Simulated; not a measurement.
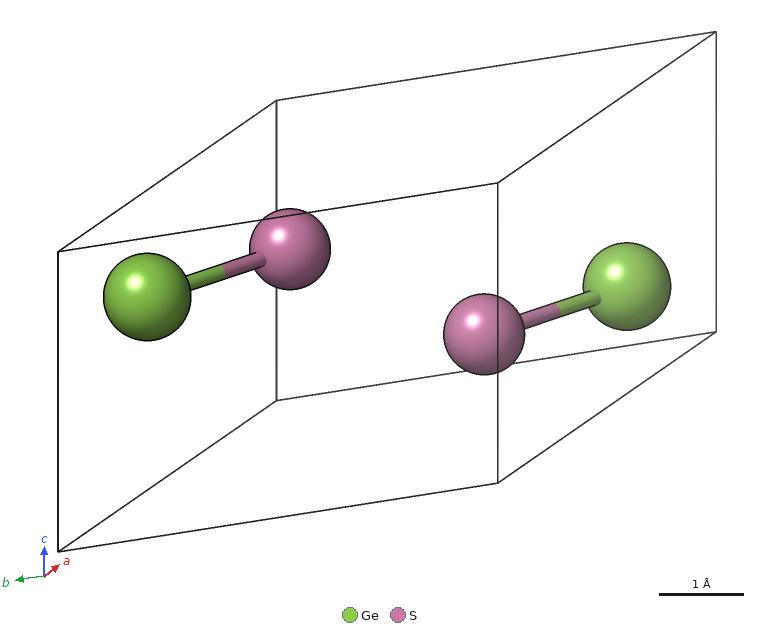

An orthographic ball-and-stick view of the structure, from a general direction. Thin lines show the simulation cell, with boundary atoms drawn in all their periodic places.

This input was run:
```yaml
crystal:
  lattice:
    - [1.9265062755, -5.4268399791, 0.0]
    - [1.9265062755, 5.4268399791, 0.0]
    - [0.0, 0.0, 3.8425833135]
  atoms:
    - { symbol: Ge, position: [0.8645299559, 0.1354700441, 0.25] }
    - { symbol: Ge, position: [0.1354700441, 0.8645299559, 0.75] }
    - { symbol: S, position: [0.6475230266, 0.3524769734, 0.25] }
    - { symbol: S, position: [0.3524769734, 0.6475230266, 0.75] }
kpoints:
  mp_grid: { grid: [8, 8, 6] }
  band_path:
    path:
      - [[0.0, 0.0, 0.0], [-0.5, 0.5, 0.0], [-0.2815055331447, 0.7184944668553, 0.0]]
      - [[0.2815055331447, 0.2815055331447, 0.0], [0.0, 0.0, 0.0], [0.0, 0.0, 0.5], [0.2815055331447, 0.2815055331447, 0.5]]
      - [[-0.2815055331447, 0.7184944668553, 0.5], [-0.5, 0.5, 0.5], [-0.5, 0.5, 0.0]]
      - [[0.0, 0.0, 0.0], [-6.042883844243e-17, 0.5, 0.0], [-6.042883844243e-17, 0.5, 0.5], [0.0, 0.0, 0.5], [-0.5, 0.5, 0.5]]
    npoints: 10
hamiltonian:
  xc: pbe
scf:
  occupations: { method: fermi_dirac, width: 0.02 }
  n_extra_bands: 5
output:
  forces: true
  stress: true
  eigenvalues: true
  write_density: true
  write_potential: true
  elf: true
  volumetric_format: npy
```
Run as:
```sh
dft run input.yaml --threads 2 --pin off --max-ram 2211MiB --backend cpu --events-out ev --progress --plain --runs-dir out
```

Calculation details: DFT, PBE, plane waves, PAW; a 420 eV plane-wave basis, k-points on an 8×8×6 grid, Fermi-Dirac smearing of 0.02 eV, no spin polarisation.

Does it come out as a metal, or with a gap?

A semiconductor at this level, with a gap of 0.40 eV, indirect; the smallest direct gap is 0.97 eV.

What is the computed pressure?

The computed pressure is 2.2 GPa (compressed: it would expand). The stress isn't hydrostatic: its largest component is 3.1 GPa in size.

The model was built from a structure listed in the Materials Project. Earlier steps of the study may have refined or changed the cell and positions. A calculation with the program used it as input.

Time and hardware: a run of the PBE band structure behind this (4 atoms in its input) took 8.1 s (wall time) on 2 threads of Arm Neoverse V1, with a peak memory of 0.43 GiB. The host was shared, so the time is rough. The program was a development build.
